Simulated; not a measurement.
## Electronic structure of ScAl₃ in real space

The calculation's input:

```
crystal:
  lattice:
    - [-4.0712986161, 0.0, -4.0712986161]
    - [0.0, -4.0712986161, -4.0712986161]
    - [-4.0712986161, -4.0712986161, 0.0]
  atoms:
    - { symbol: Sc, position: [0.0, 0.0, -0.0193559227] }
    - { symbol: Sc, position: [0.5, 0.5, 0.4806440773] }
    - { symbol: Al, position: [-0.0239377524, 0.5239377524, 0.5187293553] }
    - { symbol: Al, position: [0.4760622476, 0.0239377524, 0.0187293553] }
    - { symbol: Al, position: [0.0239377524, 0.4760622476, 0.0187293553] }
    - { symbol: Al, position: [0.5239377524, -0.0239377524, 0.5187293553] }
    - { symbol: Al, position: [0.5, 0.5, -0.0052083972] }
    - { symbol: Al, position: [1.0, 1.0, 0.4947916028] }
basis:
  ecutwfc: 420
kpoints:
  mp_grid: { grid: [10, 10, 10] }
hamiltonian:
  xc: pbesol
scf:
  occupations: { method: gaussian, width: 0.15 }
output:
  forces: true
  stress: true
  eigenvalues: true
  write_density: true
  write_potential: true
  elf: true
  volumetric_format: npy
```

Command:

```sh
dft run input.yaml --threads 2 --pin off --max-ram 5120MiB --backend cpu --events-out ev --progress --plain --runs-dir out
```

Space group Amm2; a cell that goes back to a database of computed crystals (as listed there, or changed since), not necessarily the ambient phase; not relaxed (largest force 1.1 eV/Å).

Computed with DFT PBEsol, scalar-relativistic, plane waves, PAW.

In a PAW calculation such maps are meaningful between the atoms, not at the nuclei.

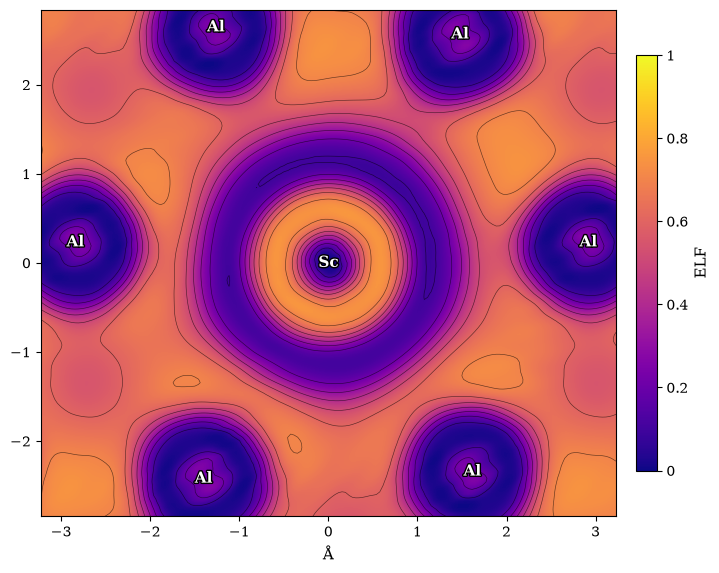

Figure 1. Electron localisation function on the (010) plane of the calculation cell.

What do the fields say about this system?

Answer.
- Atoms in the plane: Sc and Al.
- Sc–Al (2.80 Å): the ELF peaks at about 0.65 in the valence shell of Al, 1.0 Å from its nucleus, and is about 0.30 at the midpoint.
- Al–Al (2.74 Å): the ELF peaks at about 0.75 between the atoms.
- Sc–Al (2.85 Å): the ELF peaks at about 0.65 in the valence shell of Al, 1.0 Å from its nucleus, and is about 0.30 at the midpoint.
- Al–Al (2.89 Å): the ELF peaks at about 0.70 between the atoms.
- Sc–Al (2.93 Å): the ELF peaks at about 0.55 in the valence shell of Al, 1.1 Å from its nucleus, and is about 0.30 at the midpoint; no localised pair shows between them.
- The features right at Sc lie inside the PAW spheres, where the map follows smoothed inner orbitals and isn't to be read closely.

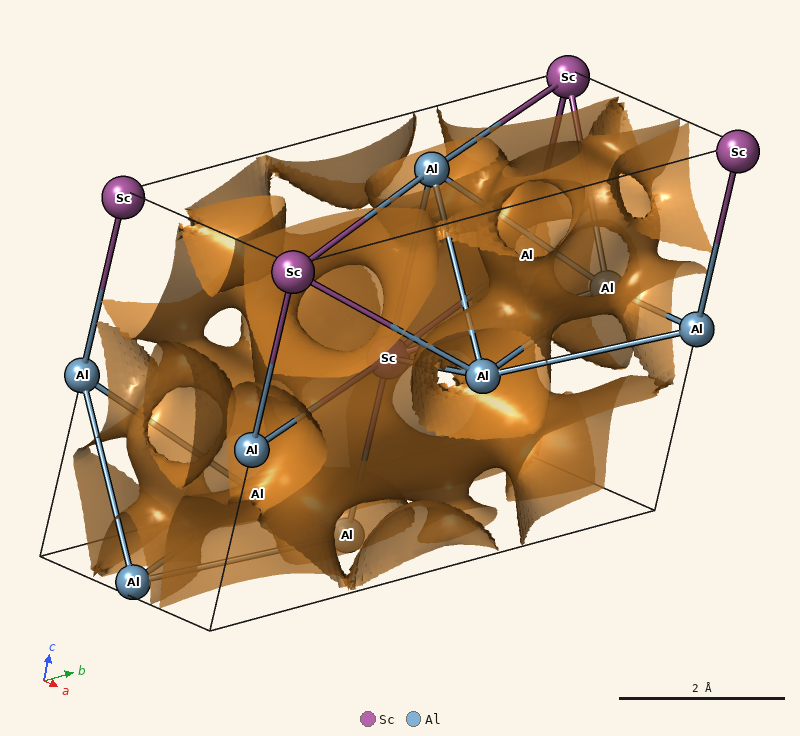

Figure 2. Isosurface of the electron localisation function at 0.55 (orange), seen slightly off an axis. Only the valence region is drawn (cores and ρ < 0.01 e/Å³ removed). Sticks mark near contacts.

Describe the localisation domains.

Answer. The surface consists of one network that runs through the whole crystal, counted in one cell of 8 atoms. Regions shared between cells count once. Along the contacts the grid gives the following. Al–Al (2.60 Å): the ELF peaks at about 0.75 between the atoms.

Does the calculation make it a metal, or give it a gap?

Answer. It is gapless in this calculation (a metal or semimetal).

The PBEsol single point behind this (8 atoms in its input) took 37 s of wall time on 2 threads of Arm Neoverse V2, with a peak memory of 0.73 GiB. The host was shared with other jobs. The program was a development build.
